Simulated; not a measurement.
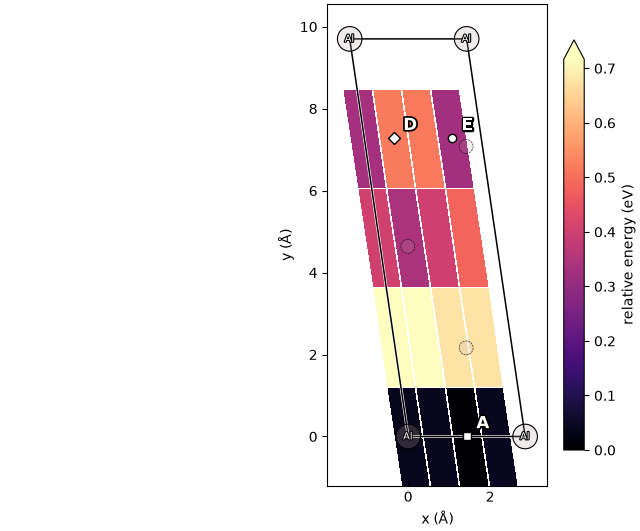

Cl on an Al(101) slab cut from the P6_3/mmc phase, its upper half relaxed before the scan (18 atoms of substrate and one adsorbate in a 2 × 1 cell). 
- Cl is moved over the surface cell; relaxed at each place: the height of the adsorbate's atoms; substrate rigid; the origin of the map has the adsorbate above Al17.
- Places are given modulo a cell vector. The map is drawn in real space over the plane of the surface.
- The grid has 4 × 4 points.
- Places are given in fractions of the 1 × 1 surface cell.
- Energies are in eV, from the lowest grid point.
- The relaxed height changes by up to 1.0 Å between neighbouring points.
- Theory: DFT PBE, scalar-relativistic, plane waves, PAW. Settings: cutoff 420 eV, k-mesh 5×3×1, gaussian smearing 0.1 eV, no spin polarisation.

The picture shows one coloured cell a grid point, labelled circles for the atoms of the top layer and small ones for the second layer, the outline of one cell of the plane, one colour for all values above the top of the scale, lettered points.

Is E the lowest point of the computed grid?

No. E lies 0.33 eV above the lowest grid point, which is at a bridge site between two Al atoms, (2/4, 0/4) of the cell vectors.

Rank the lettered points by energy, lowest first.

A (0.00 eV), E (0.33 eV), D (0.52 eV).

PAW datasets: the set soft_1.

Run time: the run behind this (19 atoms in its input) took 13 min of wall time on 2 threads of Intel Xeon 6975P-C (Granite Rapids). Command: `dft run input.yaml --threads 2 --pin off --max-ram 6144MiB --backend cpu --events-out ev --progress --plain --runs-dir out`. The host was shared, so the time is rough. The program was a development build.
